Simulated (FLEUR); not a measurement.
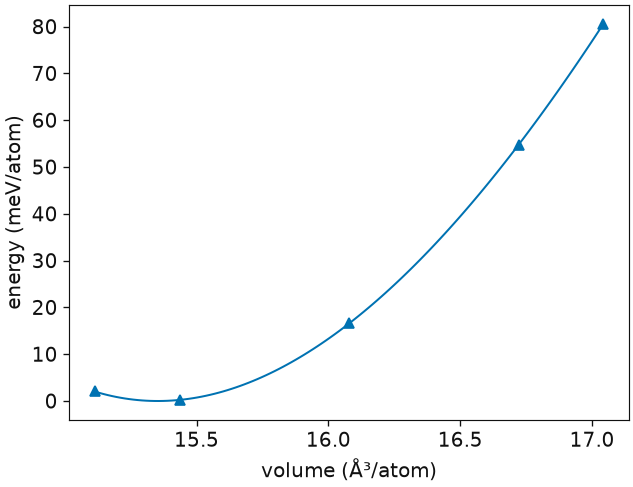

Caption: Energy against volume for TiPd, space group Pm-3m (No. 221).

A third-order Birch–Murnaghan fit gives V0 = 15.35 Å³/atom, B0 = 169 GPa and B′ = 4.6. The energy is 2.02 meV/atom at volume 15.11 Å³/atom and 80.57 meV/atom at 17.04 Å³/atom; the lowest computed point is at volume 15.44 Å³/atom (0.24 meV/atom), and no other minimum shows.

Calculation (FLEUR MaX-R8.1 (later development tree)): all-electron LAPW DFT, no spin polarisation; energies at scaled volumes of the given cell, shape and fractions fixed, counted from the fit's minimum, third-order Birch-Murnaghan fit. Level: AM05.

```csv
setting,value
k mesh,8×8×8
occupations,Fermi–Dirac
smearing width,0.05 eV
potentials,all electron
program settings,"basis FLAPW, kmax 4.56 1/bohr"
```

The given structure:
```
Pd Ti
1.0
     3.18000    0.00000    0.00000
     0.00000    3.18000    0.00000
     0.00000    0.00000    3.18000
Pd Ti
1 1
Direct
  0.00000 0.00000 0.00000
  0.50000 0.50000 0.50000
```
